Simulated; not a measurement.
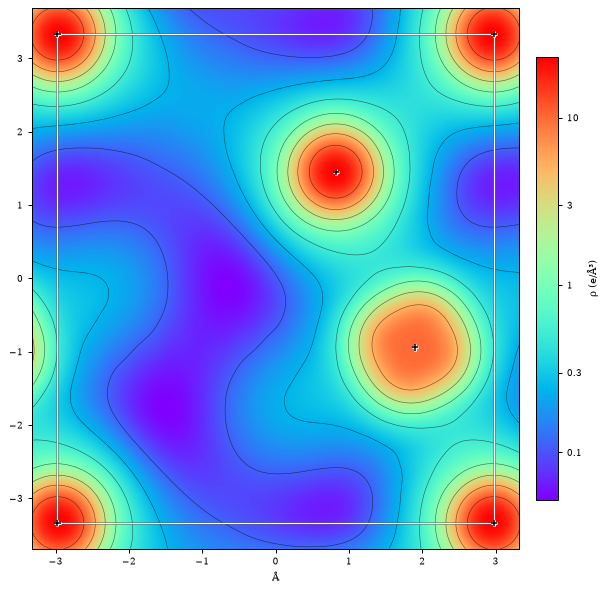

The valence pseudo-density on a plane through atoms (crosses mark nuclei in the plane).

Theory: DFT HSE06, scalar-relativistic, plane waves, PAW.

Candidates:
A. Sb2Ru, a = 5.95 Å, b = 6.67 Å, c = 3.18 Å, α = 90.00°, β = 90.00°, γ = 90.00°. Space group Pnnm; computed without spin polarisation.
B. SrTiO3, a = 3.91 Å, b = 3.91 Å, c = 3.91 Å, α = 90.00°, β = 90.00°, γ = 90.00°. Space group Pm-3m; computed without spin polarisation.

Which system is this?

Answer. Candidate A: Sb2Ru on the (001) plane of the conventional cell, which holds Sb and Ru. Sb–Ru (2.63 Å): ρ is about 0.47 e/Å³ halfway. Sb–Sb (2.86 Å): ρ is about 0.41 e/Å³ halfway.

Timing: of two timed runs behind this (HSE06 single point), the shorter took 6.2 s of wall time and the longer 18 min, on 4 to 8 threads of Arm Neoverse V1. Shared hosts; development build.
